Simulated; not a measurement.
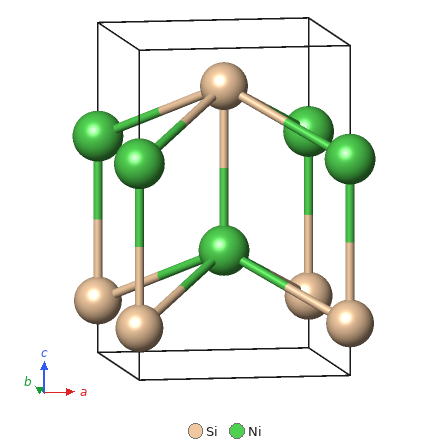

System: SiNi, space group Pmmn (No. 59). The picture shows the conventional cell.

Structure:
```
Si Ni
1.0
     3.02660    0.00000    0.00000
     0.00000    3.27350    0.00000
     0.00000    0.00000    4.69780
Si Ni
2 2
Direct
  0.50000 0.50000 0.84230
  0.00000 0.00000 0.15770
  0.50000 0.50000 0.34420
  0.00000 0.00000 0.65580
```

How it was computed, with an electronic-structure code: periodic Kohn-Sham DFT of a crystal at fixed atoms, scaled to the stated factor times the given cell; pressure positive in compression. Level: LDA, collinear spin. The state reached is without moments.

method frozen-core PAW; relativity scalar; k mesh 11×10×7; occupations Fermi–Dirac; smearing width 0.05 eV; wave cutoff 420 eV; PAW set soft_2.

V(given) is 11.64 Å³/atom.

Predict the pressure and largest field gradient Vzz against V/V(given). The V/V(given) takes the values 0.96, 0.99, 1.02, 1.06.

The pressure falls from −2.4 GPa at V/V(given) 0.96 to −18.3 GPa at 1.06. The largest field gradient Vzz rises from −3.500 1e21 V/m² at V/V(given) 0.96 to −3.319 1e21 V/m² at 1.06.

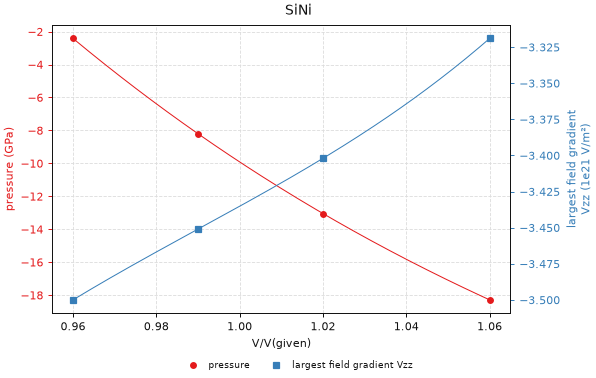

Keep in mind: PAW files made with PBE; no gap: field gradients move with the k mesh; the volumes run don't bracket the minimum of the energy, so any equilibrium value is extrapolated; the moment on Ni can depend on the start; the atomic fractions, and in a volume scan the shape, are frozen while scaling, which makes layered, chain and framework solids too stiff.

Time and hardware: 4 timed runs behind this (inputs of 4 atoms) took 41 to 48 s of wall time each, on one thread of Arm Neoverse V1. Launch command: `dft run input.yaml --threads 1 --pin off --max-ram 6144MiB --backend cpu --events-out ev --progress --plain --runs-dir out`. The hosts were shared, so the times are rough. The program was a development build.
